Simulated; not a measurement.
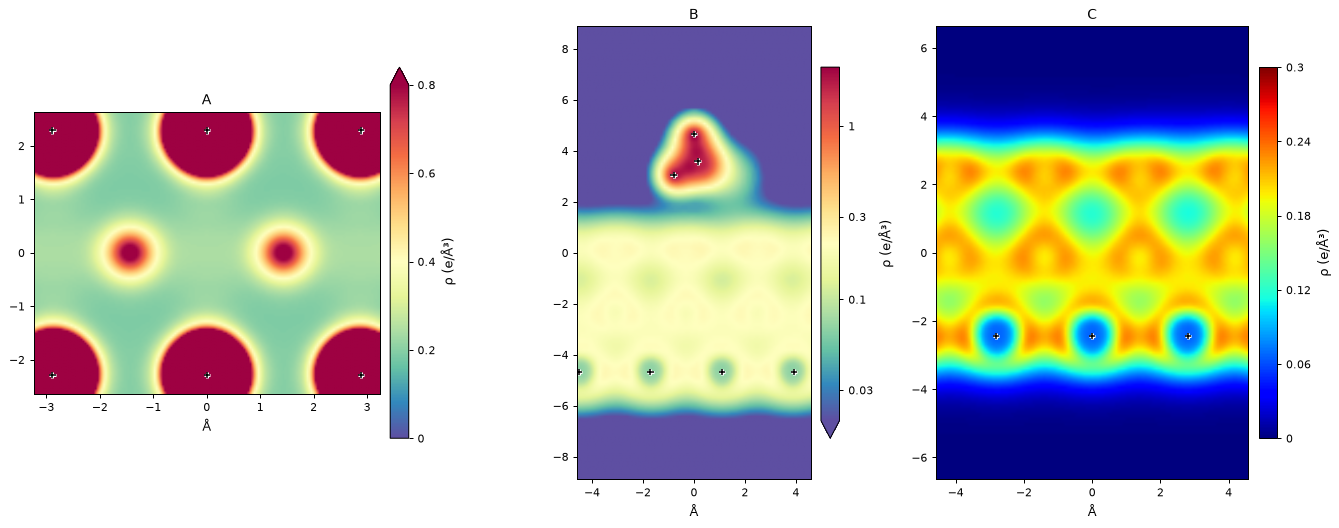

The valence charge density (pseudo) of 3 systems, each on a plane through atoms (crosses mark nuclei in the plane).

The calculation used DFT PBE+D3(BJ), scalar-relativistic, plane waves, PAW.

System 1: Ti, the (010) plane of the conventional cell. Space group P6₃/mmc; computed without spin polarisation.

System 2: Al$_{27}$TeH$_{6}$C$_{2}$ (slab), the (11̄0) plane of the calculation cell, a cut from vacuum to vacuum. Computed without spin polarisation.

```
CELL_PARAMETERS angstrom
8.44864 0.00000 0.00000
-4.22432 7.31673 0.00000
0.00000 0.00000 24.41076
ATOMIC_POSITIONS crystal
Al 0.22222 0.11111 0.32772
Al 0.22222 0.44444 0.32772
Al 0.22222 0.77778 0.32772
Al 0.55556 0.11111 0.32772
Al 0.55556 0.44444 0.32772
Al 0.55556 0.77778 0.32772
Al 0.88889 0.11111 0.32772
Al 0.88889 0.44444 0.32772
Al 0.88889 0.77778 0.32772
Al 0.44501 0.22229 0.42429
Al 0.44592 0.55588 0.42482
Al 0.44539 0.88988 0.42472
Al 0.77794 0.22258 0.42466
Al 0.77769 0.55480 0.42495
Al 0.78012 0.88951 0.42527
Al 0.10985 0.22000 0.42506
Al 0.11046 0.55541 0.42499
Al 0.10947 0.88915 0.42521
Al 0.66521 0.33235 0.52696
Al 0.66732 0.66717 0.52228
Al 0.66711 0.00069 0.52059
Al 0.00030 0.33486 0.52222
Al 0.00154 0.66798 0.52092
Al 0.00095 0.00158 0.52244
Al 0.33368 0.33423 0.52021
Al 0.33465 0.66788 0.52123
Al 0.33455 0.00141 0.52151
C 0.44135 0.32982 0.66619
Te 0.70864 0.38063 0.64092
C 0.65124 0.11160 0.66669
H 0.42745 0.31003 0.71061
H 0.43236 0.44985 0.65404
H 0.33873 0.20889 0.64412
H 0.63023 0.09843 0.71108
H 0.76972 0.09919 0.65502
H 0.52978 0.01075 0.64442
```

System 3: Al (slab), the (11̄0) plane of the calculation cell, a cut from vacuum to vacuum. Computed without spin polarisation.

Q: Which map belongs to which system?

A: Panel A is system 1, Ti: the plane holds Ti. Ti–Ti (2.89 Å): ρ at the midpoint is about 0.2 e/Å³. Panel B is system 2, Al$_{27}$TeH$_{6}$C$_{2}$: the plane holds Al, C and H. C–H (1.09 Å): the density is about 1.9 e/Å³ at the midpoint. Panel C is system 3, Al: the plane holds Al. Al–Al (2.82 Å): ρ is about 0.22 e/Å³ halfway.

Wall times: PBE+D3(BJ) cell relaxation (2 atoms), 6.2 s on 4 threads of Intel Xeon 6975P-C (Granite Rapids); PBE+D3(BJ) single point (2 runs, 27 to 36 atoms), 20 to 28 s each on 4 threads of AMD EPYC 7R43 (Zen 3). Launch command: `dft run input.yaml --threads 4 --pin off --max-ram 10240MiB --backend cpu --events-out ev --progress --plain --runs-dir out`. Each time covers all that its run computed. The hosts were shared with other jobs. The program was a development build.
